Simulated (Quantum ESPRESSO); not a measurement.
## Run report: MoS2, relaxation of cell and atoms (part 1 of 2)

MoS2 (P-6m2, 3 atoms in the cell), computed with Kohn-Sham DFT of a periodic cell, PBEsol, DFT+U, GBRV 1.5 PBEsol, no spin polarisation (Quantum ESPRESSO 7.5).

The structure derives from a Materials Project entry. The run did not end well.

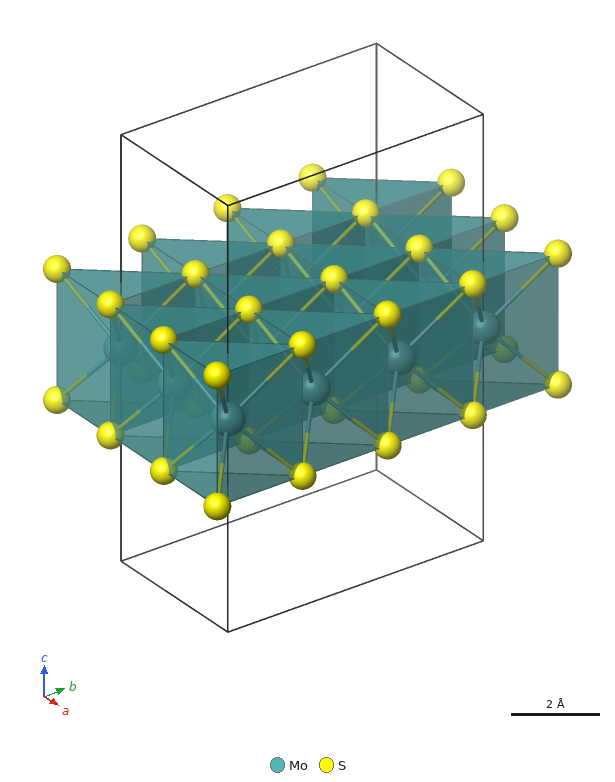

Fig. 1: The structure (polyhedral view of the 2 × 3 repeat of the cell, with the vacuum cut short, seen slightly off an axis; polyhedra are completed across the faces of the cell). An atom can appear more than once, as a periodic image.

Input:
```
&CONTROL
  calculation = 'vc-relax'
  prefix = 'pwscf'
  outdir = './tmp'
  pseudo_dir = './pseudo'
  tprnfor = .true.
  tstress = .true.
  disk_io = 'low'
  nstep = 40
  forc_conv_thr = 0.0004
  etot_conv_thr = 1d-05
/
&SYSTEM
  ibrav = 0
  nat = 3
  ntyp = 2
  ecutwfc = 45
  ecutrho = 360
  nbnd = 23
  occupations = 'smearing'
  smearing = 'fd'
  degauss = 0.00367493
/
&ELECTRONS
  conv_thr = 6d-10
  electron_maxstep = 120
  mixing_beta = 0.3
/
&IONS
  ion_dynamics = 'bfgs'
/
&CELL
  cell_dynamics = 'bfgs'
  press = 0
  press_conv_thr = 0.3
/
ATOMIC_SPECIES
Mo    95.9500 mo_pbesol_v1.uspp.F.UPF
S     32.0600 s_pbesol_v1.4.uspp.F.UPF
CELL_PARAMETERS bohr
   6.0171262416    0.0000000000    0.0000000000
  -3.0085631208    5.2109841830    0.0000000000
   0.0000000000    0.0000000000   32.7576463855
ATOMIC_POSITIONS bohr
Mo     0.0000000000    0.0000000000    0.0000000000
S     -0.0000000003    3.4739894555   29.8260669926
S     -0.0000000003    3.4739894555    2.9315793928
K_POINTS automatic
7 7 1 0 0 0
HUBBARD {atomic}
U Mo-4d 3.0
```

Machine: 2 threads of AMD EPYC (Zen 5), 32 GiB of memory available, shared host.

Run as:
```bash
OMP_NUM_THREADS=1 mpirun -n 2 pw.x -nk 2 -in pw.in > pw.out
```

What the program printed:
```
This program is part of the open-source Quantum ESPRESSO suite
     for quantum simulation of materials; please cite
         "P. Giannozzi et al., J. Phys.:Condens. Matter 21 395502 (2009);
         "P. Giannozzi et al., J. Phys.:Condens. Matter 29 465901 (2017);
         "P. Giannozzi et al., J. Chem. Phys. 152 154105 (2020);
          URL
     in publications or presentations arising from this work. More details at

     Message from routine setup:
     using ibrav=0 with symmetry is DISCOURAGED, use correct ibrav instead

     K-points division:     npool     =       2
     Subspace diagonalization in iterative solution of the eigenvalue problem:
     a serial algorithm will be used

     G-vector sticks info
     --------------------
     sticks:   dense  smooth     PW     G-vecs:    dense   smooth      PW
     Sum         913     439    127               118481    41773    6719

     Using Slab Decomposition

     bravais-lattice index     =            0
     lattice parameter (alat)  =       6.0171  a.u.
     unit-cell volume          =    1027.1209 (a.u.)^3
     number of atoms/cell      =            3
     number of atomic types    =            2
     number of electrons       =        26.00
     number of Kohn-Sham states=           23
     kinetic-energy cutoff     =      45.0000  Ry
     charge density cutoff     =     360.0000  Ry
     scf convergence threshold =      6.0E-10
     mixing beta               =       0.3000
     number of iterations used =            8  plain     mixing
     energy convergence thresh.=      1.0E-05
     force convergence thresh. =      4.0E-04
     press convergence thresh. =      3.0E-01
     Exchange-correlation= SLA  PW   PSX  PSC
                           (   1   4  10   8   0   0   0)
     nstep                     =           40

     Hubbard projectors: atomic
     Hubbard parameters of DFT+U (Dudarev formulation) in eV:
     U(Mo-4d) =  3.0000

     Internal variables: lda_plus_u =T, lda_plus_u_kind = 0

     Internal variables: orbital_resolved =F, hub_pot_fix =F, apply_U = F

     celldm(1)=   6.017126  celldm(2)=   0.000000  celldm(3)=   0.000000
     celldm(4)=   0.000000  celldm(5)=   0.000000  celldm(6)=   0.000000

     crystal axes: (cart. coord. in units of alat)
               a(1) = (   1.000000   0.000000   0.000000 )
               a(2) = (  -0.500000   0.866025   0.000000 )
               a(3) = (   0.000000   0.000000   5.444068 )

     reciprocal axes: (cart. coord. in units 2 pi/alat)
               b(1) = (  1.000000  0.577350 -0.000000 )
               b(2) = (  0.000000  1.154701  0.000000 )
               b(3) = (  0.000000 -0.000000  0.183686 )

     PseudoPot. # 1 for Mo read from file:
     mo_pbesol_v1.uspp.F.UPF
     Pseudo is Ultrasoft + core correction, Zval = 14.0
     Generated by new atomic code, or converted to UPF format
     Using radial grid of  889 points,  6 beta functions with:
                l(1) =   0
                l(2) =   0
                l(3) =   1
                l(4) =   1
                l(5) =   2
                l(6) =   2
     Q(r) pseudized with  6 coefficients,  rinner =    1.000   1.000   1.000
                                                       1.000   1.000

     PseudoPot. # 2 for S  read from file:
     s_pbesol_v1.4.uspp.F.UPF
     Pseudo is Ultrasoft + core correction, Zval =  6.0
     Generated by new atomic code, or converted to UPF format
     Using radial grid of  907 points,  6 beta functions with:
                l(1) =   0
                l(2) =   0
                l(3) =   1
                l(4) =   1
                l(5) =   2
                l(6) =   2
     Q(r) pseudized with  8 coefficients,  rinner =    1.300   1.300   1.300
                                                       1.300   1.300

     atomic species   valence    mass     pseudopotential
     Mo               14.00    95.95000     Mo( 1.00)
     S                 6.00    32.06000     S ( 1.00)

     12 Sym. Ops. (no inversion) found

   Cartesian axes

     site n.     atom                  positions (alat units)
         1        Mo     tau(   1) = (   0.0000000   0.0000000   0.0000000  )
         2        S      tau(   2) = (  -0.0000000   0.5773503   4.9568624  )
         3        S      tau(   3) = (  -0.0000000   0.5773503   0.4872059  )

     number of k points=     8  Fermi-Dirac smearing, width (Ry)=  0.0037
                       cart. coord. in units 2pi/alat
        k(    1) = (   0.0000000   0.0000000   0.0000000), wk =   0.0408163
        k(    2) = (   0.0000000   0.1649572   0.0000000), wk =   0.2448980
        k(    3) = (   0.0000000   0.3299144   0.0000000), wk =   0.2448980
        k(    4) = (   0.0000000   0.4948717   0.0000000), wk =   0.2448980
        k(    5) = (   0.1428571   0.2474358   0.0000000), wk =   0.2448980
        k(    6) = (   0.1428571   0.4123930   0.0000000), wk =   0.4897959
        k(    7) = (   0.1428571   0.5773503   0.0000000), wk =   0.2448980
        k(    8) = (   0.2857143   0.4948717   0.0000000), wk =   0.2448980

     Dense  grid:   118481 G-vectors     FFT dimensions: (  40,  40, 200)

     Smooth grid:    41773 G-vectors     FFT dimensions: (  25,  25, 144)

     Initial potential from superposition of free atoms

     starting charge      25.9990, renormalised to      26.0000

     negative rho (up, down):  8.044E-04 0.000E+00

     STARTING HUBBARD OCCUPATIONS:

     =================== HUBBARD OCCUPATIONS ===================
     ------------------------ ATOM    1 ------------------------
     Tr[ns(  1)] =   4.00000
     eigenvalues:
       0.400  0.400  0.400  0.400  0.400
     eigenvectors (columns):
       1.000  0.000  0.000  0.000  0.000
       0.000  1.000  0.000  0.000  0.000
       0.000  0.000  1.000  0.000  0.000
       0.000  0.000  0.000  1.000  0.000
       0.000  0.000  0.000  0.000  1.000
     occupation matrix ns (before diag.):
       0.400  0.000  0.000  0.000  0.000
       0.000  0.400  0.000  0.000  0.000
       0.000  0.000  0.400  0.000  0.000
       0.000  0.000  0.000  0.400  0.000
       0.000  0.000  0.000  0.000  0.400

     Number of occupied Hubbard levels =    4.0000

     Atomic wfc used for Hubbard projectors are NOT orthogonalized

     Starting wfcs are   21 randomized atomic wfcs +    2 random wfcs

     Self-consistent Calculation

     iteration #  1     ecut=    45.00 Ry     beta= 0.30
     Davidson diagonalization with overlap
     ethr =  1.00E-02,  avg # of iterations =  6.5

     =================== HUBBARD OCCUPATIONS ===================
     ------------------------ ATOM    1 ------------------------
     Tr[ns(  1)] =   6.41448
     eigenvalues:
       0.627  0.627  0.641  0.641  0.671
     eigenvectors (columns):
       0.000 -0.000 -0.000  0.000  1.000
      -0.956  0.292 -0.000 -0.000  0.000
       0.292  0.956  0.000 -0.000  0.000
      -0.000 -0.000  0.847  0.532  0.000
      -0.000 -0.000  0.532 -0.847  0.000
     occupation matrix ns (before diag.):
       0.671  0.000  0.000  0.000  0.000
       0.000  0.627  0.000 -0.000 -0.000
       0.000  0.000  0.627  0.000  0.000
       0.000 -0.000  0.000  0.641 -0.000
       0.000 -0.000  0.000 -0.000  0.641

     Number of occupied Hubbard levels =    6.4145

     Threshold (ethr) on eigenvalues was too large:
     Diagonalizing with lowered threshold

     Davidson diagonalization with overlap
     ethr =  3.74E-04,  avg # of iterations =  6.0

     negative rho (up, down):  8.120E-04 0.000E+00

     total energy              =    -187.31232754 Ry
     estimated scf accuracy    <       0.10751574 Ry

     iteration #  2     ecut=    45.00 Ry     beta= 0.30
     Davidson diagonalization with overlap
     ethr =  4.14E-04,  avg # of iterations =  4.6

     negative rho (up, down):  8.165E-04 0.000E+00

     total energy              =    -187.31686506 Ry
     estimated scf accuracy    <       0.02968172 Ry

     iteration #  3     ecut=    45.00 Ry     beta= 0.30
     Davidson diagonalization with overlap
     ethr =  1.14E-04,  avg # of iterations =  6.4

     negative rho (up, down):  8.096E-04 0.000E+00

     total energy              =    -187.32191045 Ry
     estimated scf accuracy    <       0.02923849 Ry

     iteration #  4     ecut=    45.00 Ry     beta= 0.30
     Davidson diagonalization with overlap
     ethr =  1.12E-04,  avg # of iterations =  1.0

     negative rho (up, down):  8.075E-04 0.000E+00

     total energy              =    -187.32263880 Ry
     estimated scf accuracy    <       0.00354722 Ry

     iteration #  5     ecut=    45.00 Ry     beta= 0.30
     Davidson diagonalization with overlap
     ethr =  1.36E-05,  avg # of iterations =  4.4

     negative rho (up, down):  8.070E-04 0.000E+00

     total energy              =    -187.32273954 Ry
     estimated scf accuracy    <       0.00481791 Ry

     iteration #  6     ecut=    45.00 Ry     beta= 0.30
     Davidson diagonalization with overlap
     ethr =  1.36E-05,  avg # of iterations =  2.0

     negative rho (up, down):  8.029E-04 0.000E+00

     total energy              =    -187.32343863 Ry
     estimated scf accuracy    <       0.00005716 Ry

     iteration #  7     ecut=    45.00 Ry     beta= 0.30
     Davidson diagonalization with overlap
     ethr =  2.20E-07,  avg # of iterations =  4.8

     negative rho (up, down):  8.021E-04 0.000E+00

     total energy              =    -187.32345272 Ry
     estimated scf accuracy    <       0.00000350 Ry

     iteration #  8     ecut=    45.00 Ry     beta= 0.30
     Davidson diagonalization with overlap
     ethr =  1.34E-08,  avg # of iterations =  3.9

     negative rho (up, down):  8.019E-04 0.000E+00

     total energy              =    -187.32345387 Ry
     estimated scf accuracy    <       0.00000167 Ry

     iteration #  9     ecut=    45.00 Ry     beta= 0.30
     Davidson diagonalization with overlap
     ethr =  6.42E-09,  avg # of iterations =  1.8

     negative rho (up, down):  8.016E-04 0.000E+00

     total energy              =    -187.32345369 Ry
     estimated scf accuracy    <       0.00000099 Ry

     iteration # 10     ecut=    45.00 Ry     beta= 0.30
     Davidson diagonalization with overlap
     ethr =  3.82E-09,  avg # of iterations =  1.2

     negative rho (up, down):  8.015E-04 0.000E+00

     total energy              =    -187.32345387 Ry
     estimated scf accuracy    <       0.00000003 Ry

[... 349 further cycles ...]
     iteration #  2     ecut=    45.00 Ry     beta= 0.30
     Davidson diagonalization with overlap
     ethr =  1.06E-06,  avg # of iterations =  1.0

     negative rho (up, down):  8.248E-05 0.000E+00

     total energy              =    -187.32786610 Ry
     estimated scf accuracy    <       0.00010133 Ry

     iteration #  3     ecut=    45.00 Ry     beta= 0.30
     Davidson diagonalization with overlap
     ethr =  3.90E-07,  avg # of iterations =  2.0

     negative rho (up, down):  8.114E-05 0.000E+00

     total energy              =    -187.32787201 Ry
     estimated scf accuracy    <       0.00004419 Ry
```

The PBEsol+U cell relaxation behind this (3 atoms in its input) lasted 8.3 min of wall time on 2 MPI ranks of AMD EPYC 9R45 (Zen 5). The machine was shared with other jobs.
